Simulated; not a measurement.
**ZnSnO₃: a changed input and its effect**

System: ZnSnO₃ (R3c, 40 atoms in the cell).
Method of run A: DFT, PBE, dispersion d3bj, plane waves, PAW, no spin polarisation.

The structure derives from a Materials Project entry. Text and figures count atoms from 1; the logs count them from 0 in places.

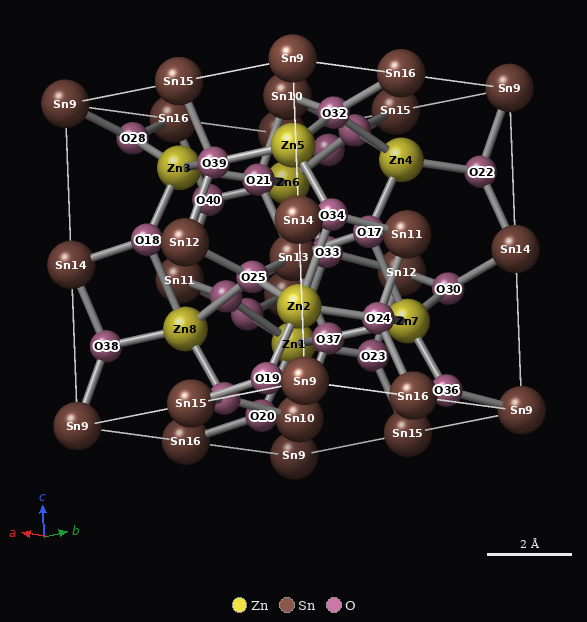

The structure as given in the input (ball-and-stick view of the cell of the calculation, seen at an oblique angle; atoms are numbered from 1 in the order of the input). An atom can appear more than once, as a periodic image. Near neighbours in the periodic cell (some may lie outside the picture): Zn has 6 O at 2.02 to 2.36 Å; Sn has 6 O at 2.07 to 2.13 Å; O has 2 Sn at 2.07 to 2.13 Å and 2 Zn at 2.02 to 2.36 Å.

**The input, run A**
```yaml
crystal:
  lattice:
    - [-5.342287552, -3.0843711562, 4.7366376254]
    - [5.342287552, -3.0843711562, 4.7366376254]
    - [0.0, 6.1687423125, 4.7366376254]
  atoms:
    - { symbol: Zn, position: [0.28339577, 0.28339577, 0.28339577] }
    - { symbol: Zn, position: [0.78339577, 0.78339577, 0.28339577] }
    - { symbol: Zn, position: [0.78339577, 0.28339577, 0.78339577] }
    - { symbol: Zn, position: [0.28339577, 0.78339577, 0.78339577] }
    - { symbol: Zn, position: [0.78339577, 0.78339577, 0.78339577] }
    - { symbol: Zn, position: [0.28339577, 0.28339577, 0.78339577] }
    - { symbol: Zn, position: [0.28339577, 0.78339577, 0.28339577] }
    - { symbol: Zn, position: [0.78339577, 0.28339577, 0.28339577] }
    - { symbol: Sn, position: [0.0018587125, 0.0018587125, 0.0018587125] }
    - { symbol: Sn, position: [0.5018587125, 0.5018587125, 0.0018587125] }
    - { symbol: Sn, position: [0.5018587125, 0.0018587125, 0.5018587125] }
    - { symbol: Sn, position: [0.0018587125, 0.5018587125, 0.5018587125] }
    - { symbol: Sn, position: [0.5018587125, 0.5018587125, 0.5018587125] }
    - { symbol: Sn, position: [0.0018587125, 0.0018587125, 0.5018587125] }
    - { symbol: Sn, position: [0.0018587125, 0.5018587125, 0.0018587125] }
    - { symbol: Sn, position: [0.5018587125, 0.0018587125, 0.0018587125] }
    - { symbol: O, position: [0.4100215265, 0.7499832165, 0.5533397744] }
    - { symbol: O, position: [0.9100215265, 0.2499832165, 0.5533397744] }
    - { symbol: O, position: [0.9100215265, 0.7499832165, 0.0533397744] }
    - { symbol: O, position: [0.4100215265, 0.2499832165, 0.0533397744] }
    - { symbol: O, position: [0.5533397744, 0.4100215265, 0.7499832165] }
    - { symbol: O, position: [0.0533397744, 0.9100215265, 0.7499832165] }
    - { symbol: O, position: [0.0533397744, 0.4100215265, 0.2499832165] }
    - { symbol: O, position: [0.5533397744, 0.9100215265, 0.2499832165] }
    - { symbol: O, position: [0.7499832165, 0.5533397744, 0.4100215265] }
    - { symbol: O, position: [0.2499832165, 0.0533397744, 0.4100215265] }
    - { symbol: O, position: [0.2499832165, 0.5533397744, 0.9100215265] }
    - { symbol: O, position: [0.7499832165, 0.0533397744, 0.9100215265] }
    - { symbol: O, position: [0.5533397744, 0.2499832165, 0.4100215265] }
    - { symbol: O, position: [0.0533397744, 0.7499832165, 0.4100215265] }
    - { symbol: O, position: [0.0533397744, 0.2499832165, 0.9100215265] }
    - { symbol: O, position: [0.5533397744, 0.7499832165, 0.9100215265] }
    - { symbol: O, position: [0.2499832165, 0.4100215265, 0.5533397744] }
    - { symbol: O, position: [0.7499832165, 0.9100215265, 0.5533397744] }
    - { symbol: O, position: [0.7499832165, 0.4100215265, 0.0533397744] }
    - { symbol: O, position: [0.2499832165, 0.9100215265, 0.0533397744] }
    - { symbol: O, position: [0.4100215265, 0.5533397744, 0.2499832165] }
    - { symbol: O, position: [0.9100215265, 0.0533397744, 0.2499832165] }
    - { symbol: O, position: [0.9100215265, 0.5533397744, 0.7499832165] }
    - { symbol: O, position: [0.4100215265, 0.0533397744, 0.7499832165] }
basis:
  ecutwfc: 420
  xc_grid: 2
kpoints:
  mp_grid: { grid: [2, 2, 2], shift: [0.5, 0.5, 0.5] }
hamiltonian:
  xc: pbe
  dispersion: d3bj
scf:
  occupations: { method: gaussian, width: 0.01 }
  mixing: { preconditioner: none }
output:
  forces: true
  eigenvalues: true
  stress: true
```

Command:
```bash
dft run input.yaml --threads 4 --pin off --max-ram 10240MiB --backend cpu --events-out ev --progress --plain --runs-dir out
```

Hardware: 4 threads of Intel Xeon @ 2.50GHz (Skylake/Cascade Lake), 32 GiB of memory available, shared host.

**Output, shortened to warnings, some set-up lines, iterations and results (run A)**
```
Basis set: ecut = 420 eV, 9093 PW (Γ), exchange–correlation on 108×108×108 points (8 copies of the dense FFT grid, shifted against one another)
Symmetry: 24 space group operations
k-points: 2 of 8 (time reversal used)
Initial density: superposition of atomic densities (neutral atoms: chi_scale 0, normalization atom), corrected by the library's trained network
[...]
SCF iter   1: F=—  HF=-88374.040849 eV  |F-HF|=—  |Δ(HF+E_count)|=         —  Δρ=1.57e-3  dr2=7.15e-3  ethr=1.77e-3  ⟨swp⟩=5.5  Hψ=1688  notcnv=0  defer=31
SCF iter   2: F=—  HF=-88374.049522 eV  |F-HF|=—  |Δ(HF+E_count)|=   8.67e-3  Δρ=8.44e-4  dr2=1.72e-3  ethr=2.03e-6  ⟨swp⟩=2.0  Hψ=858  notcnv=0  defer=72
SCF iter   3: F=—  HF=-88374.050078 eV  |F-HF|=—  |Δ(HF+E_count)|=   5.56e-4  Δρ=3.74e-4  dr2=2.50e-4  ethr=4.89e-7  ⟨swp⟩=2.0  Hψ=632  notcnv=0  defer=48
SCF iter   4: F=—  HF=-88374.050615 eV  |F-HF|=—  |Δ(HF+E_count)|=   5.37e-4  Δρ=1.55e-4  dr2=3.48e-5  ethr=7.10e-8  ⟨swp⟩=2.0  Hψ=580  notcnv=0  defer=48
SCF iter   5: F=—  HF=-88374.050841 eV  |F-HF|=—  |Δ(HF+E_count)|=   2.26e-4  Δρ=4.65e-5  dr2=3.10e-6  ethr=9.90e-9  ⟨swp⟩=2.0  Hψ=680  notcnv=0  defer=48
SCF iter   6: F=—  HF=-88374.050850 eV  |F-HF|=—  |Δ(HF+E_count)|=   9.13e-6  Δρ=1.20e-5  dr2=2.45e-7  ethr=8.80e-10  ⟨swp⟩=2.0  Hψ=632  notcnv=0  defer=48
SCF iter   7: F=-88374.050851 eV  HF=-88374.050851 eV  |F-HF|=2.59e-8  |Δ(HF+E_count)|=   5.36e-7  Δρ=2.96e-6  dr2=1.46e-8  ethr=2.84e-11  ⟨swp⟩=12.0  Hψ=1801  notcnv=0
SCF 1 converged in 7 iterations: F = -88374.050851 eV  dr2 = 1.46e-8
SCF converged after 7 iterations
Free energy (F): -88374.050851 eV
Harris-Foulkes:  -88374.050851 eV  (|F-HF|=2.59e-8)
Internal energy: -88374.050851 eV  (E = F + TS)
E sigma→0 (E₀):  -88374.050851 eV
Fermi energy:    9.811901 eV
--- Per-component energies (eV) ---
  E_band       = -73.216305
  E_kinetic    = 6753.950153
  E_local      = -26216.960244  (includes V_loc(G=0)·N_el)
  E_nonlocal   = 5884.686409
  E_hartree    = 12000.014509
  E_xc         = -5891.943467
  E_vxc        = -3405.110005  (∫ρ·V_xc dr)
  E_paw        = -51642.526815  (= ΣΔE_a)
  E_vpaw       = -7089.868264  (= ΣTr[D̂ρ^β])
  E_aug_tail   = 0.055228  (compensation charges beyond the density's cutoff)
  E_ewald      = -29252.218661
  E_disp       = -9.107964  (pairwise vdW)
  E_smearing   = -0.000000  (= −TS)
  E_closure    = -0.000000  (closes the sum)
  Σ components = -88374.050851   (vs F -88374.050851, Δ=0.00e0)
--- Forces (eV/Å), atoms counted from 1 ---
  atom   1  Zn     0.00000000    -0.00000000    -0.01109973
  atom   2  Zn     0.00000000    -0.00000000    -0.01109973
  atom   3  Zn     0.00000000    -0.00000000    -0.01109973
  atom   4  Zn    -0.00000000    -0.00000000    -0.01109973
  atom   5  Zn    -0.00000000    -0.00000000    -0.01109973
  atom   6  Zn    -0.00000000    -0.00000000    -0.01109973
  atom   7  Zn    -0.00000000    -0.00000000    -0.01109973
  atom   8  Zn    -0.00000000    -0.00000000    -0.01109973
  atom   9  Sn    -0.00000000     0.00000000     0.00997636
  atom  10  Sn    -0.00000000     0.00000000     0.00997636
  atom  11  Sn    -0.00000000     0.00000000     0.00997636
  atom  12  Sn    -0.00000000     0.00000000     0.00997636
  atom  13  Sn     0.00000000     0.00000000     0.00997636
  atom  14  Sn    -0.00000000     0.00000000     0.00997636
  atom  15  Sn     0.00000000     0.00000000     0.00997636
  atom  16  Sn     0.00000000     0.00000000     0.00997636
  atom  17  O     -0.00482778     0.00696863     0.00037964
  atom  18  O     -0.00482778     0.00696863     0.00037964
  atom  19  O     -0.00482778     0.00696863     0.00037964
  atom  20  O     -0.00482778     0.00696863     0.00037964
  atom  21  O     -0.00362112    -0.00766530     0.00037964
  atom  22  O     -0.00362112    -0.00766530     0.00037964
  atom  23  O     -0.00362112    -0.00766530     0.00037964
  atom  24  O     -0.00362112    -0.00766530     0.00037964
  atom  25  O      0.00844891     0.00069667     0.00037964
  atom  26  O      0.00844891     0.00069667     0.00037964
  atom  27  O      0.00844891     0.00069667     0.00037964
  atom  28  O      0.00844891     0.00069667     0.00037964
  atom  29  O     -0.00844891     0.00069667     0.00037964
  atom  30  O     -0.00844891     0.00069667     0.00037964
[...]
```

The input of run B differs as follows (lines with − go, lines with + come):
```diff
-  dispersion: d3bj
-  mixing: { preconditioner: none }
+  write_density: true
+  write_potential: true
+  elf: true
+  volumetric_format: npy
```

Predict how the results change.

The total energies belong to different models, so their difference says nothing on which is more stable or more accurate. The pressure goes from −3.16 to −0.01 GPa. The dispersion correction adds attraction between all atoms, which pulls the cell inwards and lowers the pressure. The number of SCF iterations is the same. On the same kind of shared host run B took about 1.4 times as long.

**Output, shortened to warnings, some set-up lines, iterations and results (run B)**
```
Basis set: ecut = 420 eV, 9093 PW (Γ), exchange–correlation on 108×108×108 points (8 copies of the dense FFT grid, shifted against one another)
Symmetry: 24 space group operations
k-points: 2 of 8 (time reversal used)
Initial density: superposition of atomic densities (neutral atoms: chi_scale 0, normalization atom), corrected by the library's trained network
[...]
SCF iter   1: F=—  HF=-88364.932886 eV  |F-HF|=—  |Δ(HF+E_count)|=         —  Δρ=1.57e-3  dr2=7.15e-3  ethr=1.77e-3  ⟨swp⟩=5.5  Hψ=1688  notcnv=0  defer=31
SCF iter   2: F=—  HF=-88364.941435 eV  |F-HF|=—  |Δ(HF+E_count)|=   8.55e-3  Δρ=7.16e-4  dr2=1.50e-3  ethr=2.03e-6  ⟨swp⟩=2.0  Hψ=858  notcnv=0  defer=72
SCF iter   3: F=—  HF=-88364.942582 eV  |F-HF|=—  |Δ(HF+E_count)|=   1.15e-3  Δρ=2.98e-4  dr2=3.92e-4  ethr=4.25e-7  ⟨swp⟩=2.0  Hψ=551  notcnv=0  defer=72
SCF iter   4: F=—  HF=-88364.942795 eV  |F-HF|=—  |Δ(HF+E_count)|=   2.13e-4  Δρ=1.13e-4  dr2=2.58e-5  ethr=1.11e-7  ⟨swp⟩=2.0  Hψ=584  notcnv=0  defer=72
SCF iter   5: F=—  HF=-88364.942885 eV  |F-HF|=—  |Δ(HF+E_count)|=   9.03e-5  Δρ=3.48e-5  dr2=4.40e-6  ethr=7.34e-9  ⟨swp⟩=2.0  Hψ=583  notcnv=0  defer=72
SCF iter   6: F=—  HF=-88364.942887 eV  |F-HF|=—  |Δ(HF+E_count)|=   1.34e-6  Δρ=1.22e-5  dr2=6.36e-7  ethr=1.25e-9  ⟨swp⟩=2.0  Hψ=569  notcnv=0  defer=72
SCF iter   7: F=-88364.942887 eV  HF=-88364.942887 eV  |F-HF|=1.67e-8  |Δ(HF+E_count)|=   4.12e-7  Δρ=2.62e-6  dr2=2.87e-8  ethr=2.84e-11  ⟨swp⟩=16.0  Hψ=3370  notcnv=0
SCF 1 converged in 7 iterations: F = -88364.942887 eV  dr2 = 2.87e-8
SCF converged after 7 iterations
Free energy (F): -88364.942887 eV
Harris-Foulkes:  -88364.942887 eV  (|F-HF|=1.67e-8)
Internal energy: -88364.942887 eV  (E = F + TS)
E sigma→0 (E₀):  -88364.942887 eV
Fermi energy:    9.811880 eV
--- Per-component energies (eV) ---
  E_band       = -73.225227
  E_kinetic    = 6753.950877
  E_local      = -26216.966944  (includes V_loc(G=0)·N_el)
  E_nonlocal   = 5884.688414
  E_hartree    = 12000.020322
  E_xc         = -5891.943349
  E_vxc        = -3405.109833  (∫ρ·V_xc dr)
  E_paw        = -51642.528775  (= ΣΔE_a)
  E_vpaw       = -7089.872393  (= ΣTr[D̂ρ^β])
  E_aug_tail   = 0.055228  (compensation charges beyond the density's cutoff)
  E_ewald      = -29252.218661
  E_smearing   = -0.000000  (= −TS)
  E_closure    = 0.000000  (closes the sum)
  Σ components = -88364.942887   (vs F -88364.942887, Δ=0.00e0)
--- Forces (eV/Å), atoms counted from 1 ---
  atom   1  Zn     0.00000000    -0.00000000    -0.00069779
  atom   2  Zn     0.00000000    -0.00000000    -0.00069779
  atom   3  Zn     0.00000000    -0.00000000    -0.00069779
  atom   4  Zn     0.00000000    -0.00000000    -0.00069779
  atom   5  Zn    -0.00000000    -0.00000000    -0.00069779
  atom   6  Zn    -0.00000000    -0.00000000    -0.00069779
  atom   7  Zn    -0.00000000    -0.00000000    -0.00069779
  atom   8  Zn    -0.00000000    -0.00000000    -0.00069779
  atom   9  Sn    -0.00000000     0.00000000     0.00198846
  atom  10  Sn    -0.00000000     0.00000000     0.00198846
  atom  11  Sn    -0.00000000     0.00000000     0.00198846
  atom  12  Sn    -0.00000000     0.00000000     0.00198846
  atom  13  Sn     0.00000000     0.00000000     0.00198846
  atom  14  Sn     0.00000000     0.00000000     0.00198846
  atom  15  Sn    -0.00000000     0.00000000     0.00198846
  atom  16  Sn     0.00000000     0.00000000     0.00198846
  atom  17  O     -0.00255879     0.00145690    -0.00044115
  atom  18  O     -0.00255879     0.00145690    -0.00044115
  atom  19  O     -0.00255879     0.00145690    -0.00044115
  atom  20  O     -0.00255879     0.00145690    -0.00044115
  atom  21  O      0.00001768    -0.00294443    -0.00044115
  atom  22  O      0.00001768    -0.00294443    -0.00044115
  atom  23  O      0.00001768    -0.00294443    -0.00044115
  atom  24  O      0.00001768    -0.00294443    -0.00044115
  atom  25  O      0.00254111     0.00148753    -0.00044115
  atom  26  O      0.00254111     0.00148753    -0.00044115
  atom  27  O      0.00254111     0.00148753    -0.00044115
  atom  28  O      0.00254111     0.00148753    -0.00044115
  atom  29  O     -0.00254111     0.00148753    -0.00044115
  atom  30  O     -0.00254111     0.00148753    -0.00044115
[...]
```

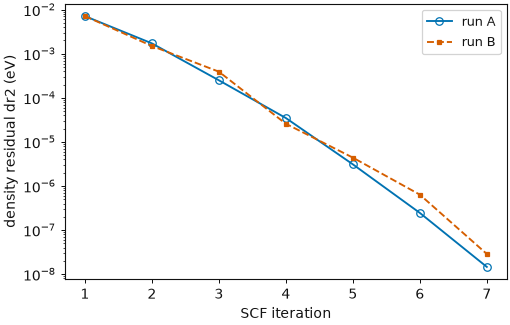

Convergence of the two runs: density residual dr2 against the SCF iteration. Run A takes 7 iterations in all, and run B takes 7.

**The two runs side by side**

| quantity | run A | run B |
| --- | --- | --- |
| outcome | converged | converged |
| free energy per atom (eV) | −2209.3513 | −2209.1236 |
| gap on the mesh (eV) | 2.49 | 2.49 |
| pressure (GPa) | −3.16 | −0.01 |
| largest force (eV/Å) | 0.011 | 0.003 |
| SCF iterations | 7 | 7 |
| irreducible k-points | 2 | 2 |
| plane waves at Γ | 9093 | 9093 |
| wall time (shared host) | 8.3 s | 12 s |
